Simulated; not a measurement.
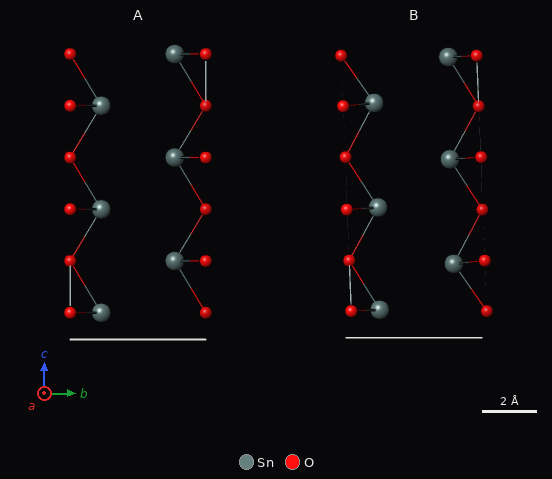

Two geometries of a slab of composition SnO (cut from the P4/nmm phase), drawn at one scale. One is the start of a relaxation, the other its converged end. A polyhedral model of the 2 × 1 repeat of the cell, outlined in the plane, without the vacuum, seen along the a axis.

Level of theory: DFT PBE, scalar-relativistic, plane waves, PAW. (plane-wave cutoff 420 eV; k-point mesh 9 × 7 × 1; occupations gaussian; smearing width 0.05 eV; no spin polarisation; dipole correction; atoms relaxed in a fixed cell; force threshold 0.02 eV/Å; at most 60 steps)

> Which one is relaxed?

Structure B is the relaxed one. Case: (1 0 0) slab, atoms relaxed. The slab is the (1 0 0) face of SnO. The largest moves relative to the layer's centre, 0.20 Å, are those of O atoms. By element the largest moves are O 0.20 Å, Sn 0.16 Å. The cell doesn't change. Near-neighbour distances that change, for instance: O–Sn 2.255 → 2.163 Å, O–Sn 2.255 → 2.207 Å, O–Sn 2.255 → 2.291 Å, O–Sn 2.255 → 2.238 Å. Among the angles between lasting bonds that change: O–Sn–O 118.1° → 122.4°, Sn–O–Sn 118.1° → 122.4°, Sn–O–Sn 105.3° → 103.0°. Over 5 geometry steps the energy falls by 0.221 eV per cell of the calculation. The largest force component goes from 1 to 0.0039 eV/Å. The run took 20 min on 1 thread of Arm Neoverse N1 (shared host), peak memory 0.89 GiB.
